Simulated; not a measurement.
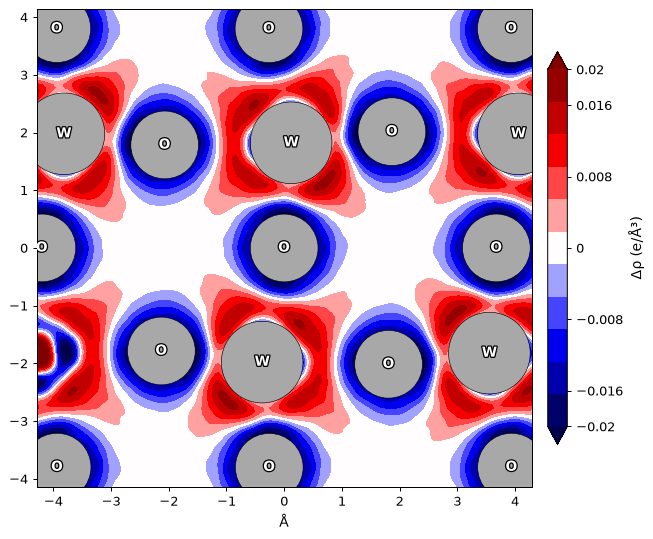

WO3. Difference of the valence pseudo-densities of two functionals at the same geometry, on the (110) plane of the calculation cell: PBE less r2SCAN.

Both computed with an electronic-structure code (plane waves, PAW), on the same k-point mesh. Grey discs cover the atomic cores.

```
CELL_PARAMETERS angstrom
5.38192 0.00000 0.09357
0.00000 5.36267 0.00000
-0.14352 0.00000 7.87298
ATOMIC_POSITIONS crystal
W 0.25018 0.27058 0.28199
W 0.74982 0.77058 0.21801
W 0.74982 0.72942 0.71801
W 0.25018 0.22942 0.78199
O 0.00175 0.99840 0.23344
O 0.99825 0.49840 0.26656
O 0.99825 0.00160 0.76656
O 0.00175 0.50160 0.73344
O 0.49558 0.99585 0.23341
O 0.50442 0.49585 0.26659
O 0.50442 0.00415 0.76659
O 0.49558 0.50415 0.73341
O 0.25010 0.28032 0.00382
O 0.74990 0.78032 0.49618
O 0.74990 0.71968 0.99618
O 0.25010 0.21968 0.50382
```

What does the difference map show?

Against r2SCAN, PBE gives more density around W (+0.007 e/Å³ on average at 1.1 Å from the nucleus), less density around O (−0.012 e/Å³ on average at 0.7 Å from the nucleus) and a change of +0.007 e/Å³ at the midpoint of W–O.

Wall-clock times with 16 atoms in the input: PBE single point, 44 s; r2SCAN single point, 66 s. They ran on 4 threads of Intel Xeon 6975P-C (Granite Rapids). Each time covers all that its run computed. The hosts were shared, and the program was a development build.
